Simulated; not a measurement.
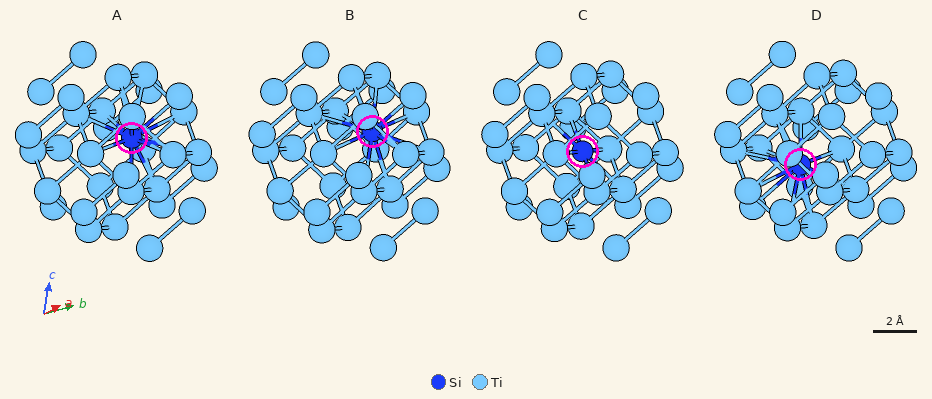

4 geometries from a converged minimum-energy path of a defect cell of composition Ti16Si (17 atoms in the cell), shuffled. A ball-and-stick model of the atoms within 5.1 Å of the middle of the path, seen from a free direction. The moving atom is ringed, with any periodic copies. Bonds to atoms that aren't drawn are left out.

Method: DFT PBE, scalar-relativistic, plane waves, PAW. Run with plane-wave cutoff 420 eV; k-point mesh 4 × 4 × 4; Gaussian smearing 0.1 eV; 5 movable images; climbing image.

Q: Which frame is the top of the path?

A: C. In order along the path, whose images run from 0 to 6: D (image 1, +0.29 eV), C (image 3, +0.79 eV), A (image 5, +0.29 eV), B (image 6, 0.00 eV). The Si atom travels furthest, 3.06 Å from end to end, along [1 1 1], on a straight line. At the highest image its nearest neighbour (Ti) is 2.66 Å away, against 2.73 Å at the start.

Limits of the set-up: the periodic images lie only 7.3 Å apart, so the values are limited by the cell's size.

Run time: the PBE path search behind this (17 atoms in its input) needed 3.9 min on 4 threads of AMD EPYC 9R45 (Zen 5), with a peak memory of 4.7 GiB. The host was shared, so the time is rough. The program was a development build.
